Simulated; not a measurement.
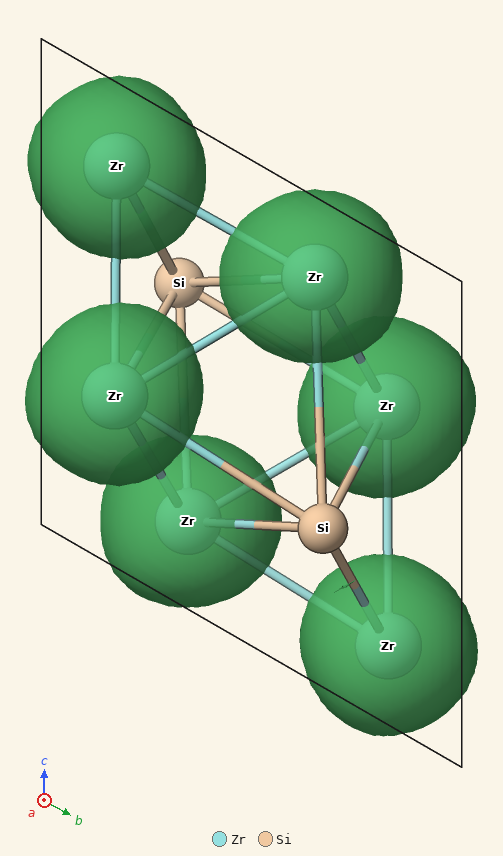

Zr3Si. Isosurface of the valence charge density (pseudo) at 0.4 e/Å³ (green), seen along the a axis. Sticks mark near contacts.

Space group P1; a structure from a database of computed crystals, not necessarily the ambient phase; changed on purpose from its base cell (all atoms moved at random, sigma 0.05 A a component); not relaxed (largest force 0.8 eV/Å).

These are results of DFT PBEsol, scalar-relativistic, plane waves, PAW, not measurements.

The density is the valence pseudo-density of a PAW calculation; it isn't the true density close to the nuclei.

```yaml
crystal:
  lattice:
    - [0.00000, 0.00000, 4.91283]
    - [3.00833, -5.21059, 0.00000]
    - [3.00833, 5.21059, 0.00000]
  atoms:
    - { symbol: Zr, position: [0.75022, 0.17486, 0.35199] }
    - { symbol: Zr, position: [0.74307, 0.65034, 0.83432] }
    - { symbol: Zr, position: [0.74322, 0.17939, 0.82770] }
    - { symbol: Zr, position: [0.24739, 0.82183, 0.65375] }
    - { symbol: Zr, position: [0.26286, 0.34964, 0.18129] }
    - { symbol: Zr, position: [0.25672, 0.82560, 0.16304] }
    - { symbol: Si, position: [0.24272, 0.32848, 0.66129] }
    - { symbol: Si, position: [0.75382, 0.66984, 0.32661] }
```

### How is the density connected at this value?

At this value the density breaks into separate islands; it holds about 65 % of the electrons treated as valence (semicore included). It bridges none of the near contacts. It is pinched off along the sampled Zr–Zr (2.81 Å), Zr–Si (2.91 Å), Zr–Zr (2.88 Å) and Zr–Zr (2.94 Å) contacts. On the grid the lowest density along these lines, outside the cores, is 0.29 e/Å³ (Zr–Zr, 2.81 Å), 0.23 e/Å³ (Zr–Si, 2.91 Å), 0.27 e/Å³ (Zr–Zr, 2.88 Å) and 0.23 e/Å³ (Zr–Zr, 2.94 Å).

Time and hardware: the PBEsol single point behind this (8 atoms in its input) took 29 s on 2 threads of Intel Xeon 6975P-C (Granite Rapids), with a peak memory of 0.99 GiB. The command was `dft run input.yaml --threads 2 --pin off --max-ram 5120MiB --backend cpu --events-out ev --progress --plain --runs-dir out`. The host was shared, so the time is rough. The program was a development build.
